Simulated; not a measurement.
Take the following structure.

```yaml
crystal:
  lattice:
    - [7.09027, 0.00000, 0.00000]
    - [0.00000, 5.01358, 0.00000]
    - [0.00000, 0.00000, 23.31771]
  atoms:
    - { symbol: In, position: [0.25000, 0.50000, 0.34040] }
    - { symbol: In, position: [0.75000, 0.50000, 0.34040] }
    - { symbol: N, position: [0.50000, 0.75000, 0.34040] }
    - { symbol: N, position: [0.00000, 0.75000, 0.34040] }
    - { symbol: In, position: [0.50000, 0.00000, 0.41642] }
    - { symbol: In, position: [0.00000, 0.00000, 0.41642] }
    - { symbol: N, position: [0.75000, 0.25000, 0.41642] }
    - { symbol: N, position: [0.25000, 0.25000, 0.41642] }
    - { symbol: In, position: [0.75006, 0.52458, 0.48783] }
    - { symbol: In, position: [0.25006, 0.49023, 0.49811] }
    - { symbol: N, position: [0.00464, 0.75290, 0.49460] }
    - { symbol: N, position: [0.49548, 0.75291, 0.49460] }
    - { symbol: In, position: [0.99149, 0.01463, 0.56822] }
    - { symbol: In, position: [0.50873, 0.01463, 0.56822] }
    - { symbol: N, position: [0.25011, 0.22886, 0.57491] }
    - { symbol: N, position: [0.75011, 0.27131, 0.56093] }
    - { symbol: O, position: [0.75010, 0.78896, 0.61830] }
    - { symbol: H, position: [0.75008, 0.81401, 0.65960] }
    - { symbol: H, position: [0.75012, 0.41176, 0.59343] }
```

What does this file describe?

Answer. Its composition is In8H2N8O. Cell content: 8 In, 2 H, 8 N, 1 O, that is 1 formula unit. The coordination shell of O holds two In and one H in a trigonal pyramidal arrangement (2.36 Å to In, 0.97 Å to H). H takes two kinds of site: one a cell with one O at 0.97 Å; one a cell with one N at 1.03 Å. The coordination, counted out to bonding distance, is In 3 to 4 (mean 3.8) and N 3 to 4 (mean 3.6). The contacts within bonding distance build In8H2N8O layers parallel to (001).

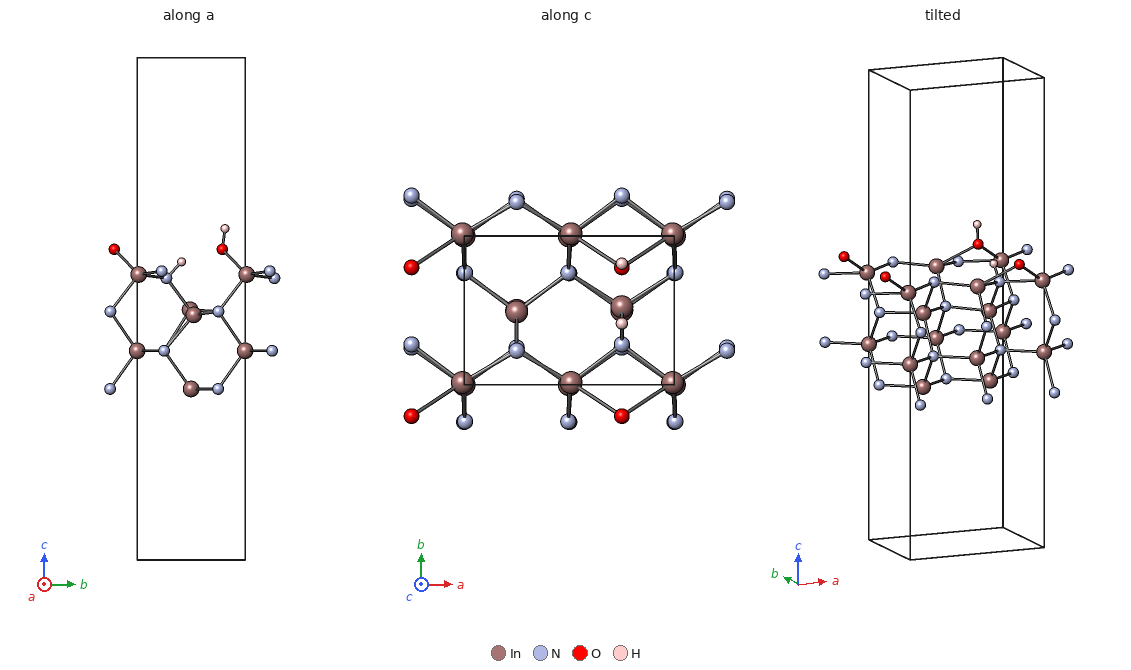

Drawn in the ball-and-stick manner and seen along the a axis, along the c axis and slightly off an axis. The frame is the simulation cell; atoms at its boundary are shown with their periodic copies. Some atoms of the next cells are drawn as well. Colours: indium brown, hydrogen pink, nitrogen light blue, oxygen red.

Starting structure: a structure based on an entry of the Materials Project, from which, or from its relaxed cell, a slab was cut and an adsorbate added. The atoms were relaxed in a fixed cell with the program, DFT PBE+D3(BJ), scalar-relativistic, plane waves, PAW, but for eight held in place.

Some atoms or directions were held in place while the rest relaxed, and force components of up to 1.6 eV/Å remain.

The PBE+D3(BJ) relaxation behind this (19 atoms in its input) needed 15 min (wall time) on 4 threads of Arm Neoverse V1, with a peak memory of 1.9 GiB. Command: `dft run input.yaml --threads 4 --pin off --max-ram 10240MiB --backend cpu --events-out ev --progress --plain --runs-dir out`. The host was shared, and the program was a development build.
